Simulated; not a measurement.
Given this structure:

```
CELL_PARAMETERS angstrom
3.61704 0.00000 0.00000
-1.80852 3.13245 0.00000
0.00000 0.00000 5.62548
ATOMIC_POSITIONS crystal
Zr 0.00000 0.00000 0.00000
S 0.33333 0.66667 0.26024
S 0.66667 0.33333 0.73976
```

### Work out the structure from the coordinates.

The structure is one of ZrS2. The atoms follow space group P-3m1 (No. 164); the Bravais lattice is primitive hexagonal. In terms of structure types, this is cadmium iodide (CdI₂, 1T) type. It has 3 atoms to the cell (1 Zr, 2 S). The polyhedra are ZrS6 octahedra; they share edges. About every Zr there are six S in an octahedral arrangement at 2.55 Å. S is linked to three Zr in a trigonal pyramidal arrangement at 2.55 Å. Some metal-metal contacts may not be counted. The contacts within bonding distance build ZrS2 layers parallel to (001).

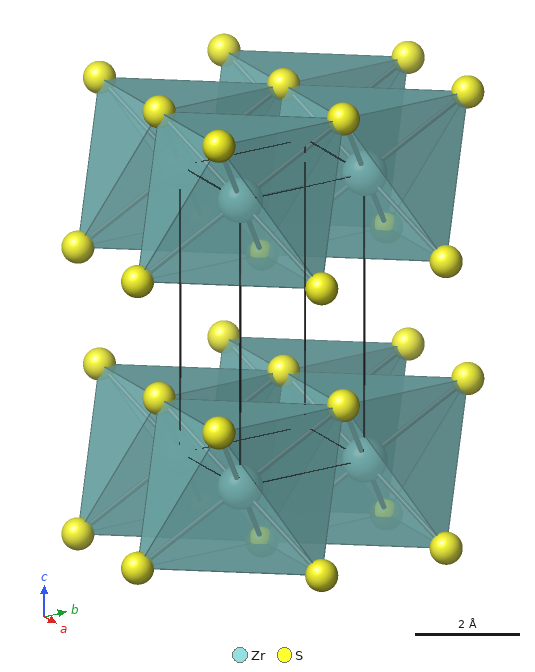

The image is a polyhedral drawing of a crystal, viewed slightly off an axis. One conventional unit cell is framed, with atoms on its boundary repeated. A few atoms beyond the faces are included.

The structure was taken from a structure as deposited in the Crystallography Open Database. The cell was then strained or its atoms displaced on purpose. It was run through an electronic-structure code as a DFT input.

Cost: the PBE+D3(BJ) phonon run behind this took 4.9 min on one thread of Intel Xeon Platinum 8259CL (Skylake/Cascade Lake), with a peak memory of 1.4 GiB. Command: `dft run input.yaml --threads 1 --pin off --max-ram 3072MiB --backend cpu --events-out ev --progress --plain --runs-dir out`. The host was shared, so the time is rough. The program was a development build.
